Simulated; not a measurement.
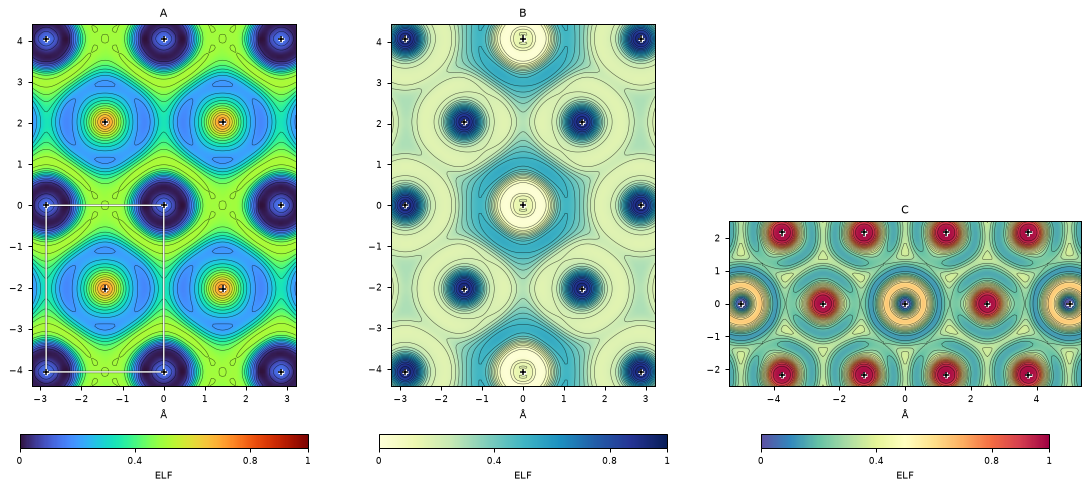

The electron localisation function of 3 systems, each on a plane through atoms (crosses mark nuclei in the plane).

These are results of DFT PBEsol, scalar-relativistic, plane waves, PAW, not measurements.

System 1: TiCo3, the (111) plane of the conventional cell. Space group Pm-3m; spin-polarised.

```yaml
crystal:
  lattice:
    - [3.53854, 0.00000, 0.00000]
    - [0.00000, 3.53854, 0.00000]
    - [0.00000, 0.00000, 3.53854]
  atoms:
    - { symbol: Ti, position: [0.00000, 0.00000, 0.00000] }
    - { symbol: Co, position: [0.00000, 0.50000, 0.50000] }
    - { symbol: Co, position: [0.50000, 0.00000, 0.50000] }
    - { symbol: Co, position: [0.50000, 0.50000, 0.00000] }
```

System 2: AlNi, the (101) plane of the standardised cell. Space group P4/mmm; a cell that goes back to a database of computed crystals (as listed there, or changed since), not necessarily the ambient phase; computed without spin polarisation.

System 3: AlCu3, the (101) plane of the conventional cell. Space group Fm-3m; a cell that goes back to a database of computed crystals (as listed there, or changed since), not necessarily the ambient phase; computed without spin polarisation.

```yaml
crystal:
  lattice:
    - [5.76694, 0.00000, 0.00000]
    - [0.00000, 5.76694, 0.00000]
    - [0.00000, 0.00000, 5.76694]
  atoms:
    - { symbol: Al, position: [0.00000, 0.00000, 0.00000] }
    - { symbol: Al, position: [0.50000, 0.50000, 0.00000] }
    - { symbol: Al, position: [0.50000, 0.00000, 0.50000] }
    - { symbol: Al, position: [0.00000, 0.50000, 0.50000] }
    - { symbol: Cu, position: [0.50000, 0.00000, 0.00000] }
    - { symbol: Cu, position: [0.00000, 0.50000, 0.00000] }
    - { symbol: Cu, position: [0.00000, 0.00000, 0.50000] }
    - { symbol: Cu, position: [0.50000, 0.50000, 0.50000] }
    - { symbol: Cu, position: [0.25000, 0.25000, 0.25000] }
    - { symbol: Cu, position: [0.75000, 0.75000, 0.25000] }
    - { symbol: Cu, position: [0.75000, 0.25000, 0.75000] }
    - { symbol: Cu, position: [0.25000, 0.75000, 0.75000] }
    - { symbol: Cu, position: [0.75000, 0.25000, 0.25000] }
    - { symbol: Cu, position: [0.25000, 0.75000, 0.25000] }
    - { symbol: Cu, position: [0.25000, 0.25000, 0.75000] }
    - { symbol: Cu, position: [0.75000, 0.75000, 0.75000] }
```

> Match each panel to its system.

Panel A is system 2, AlNi: the plane holds Al and Ni. Al–Ni (2.48 Å): the ELF is about 0.40 at the midpoint. Panel B is system 3, AlCu3: the plane holds Al and Cu. Cu–Cu (2.50 Å): the ELF is about 0.25 at the midpoint: no localised pair shows between them. Panel C is system 1, TiCo3: the plane holds Ti and Co. Ti–Co (2.50 Å): the ELF is about 0.20 at the midpoint: no shared electron pair shows on this line.

Run times: 3 timed runs behind this (inputs of 2 to 4 atoms) took 35 s to 1.9 min of wall time each, on one thread of various AMD EPYC and Intel Xeon processors. Launch command of the longest: `dft run input.yaml --threads 1 --pin off --max-ram 2560MiB --backend cpu --events-out ev --progress --plain --runs-dir out`. The hosts were shared with other jobs. The program was a development build.
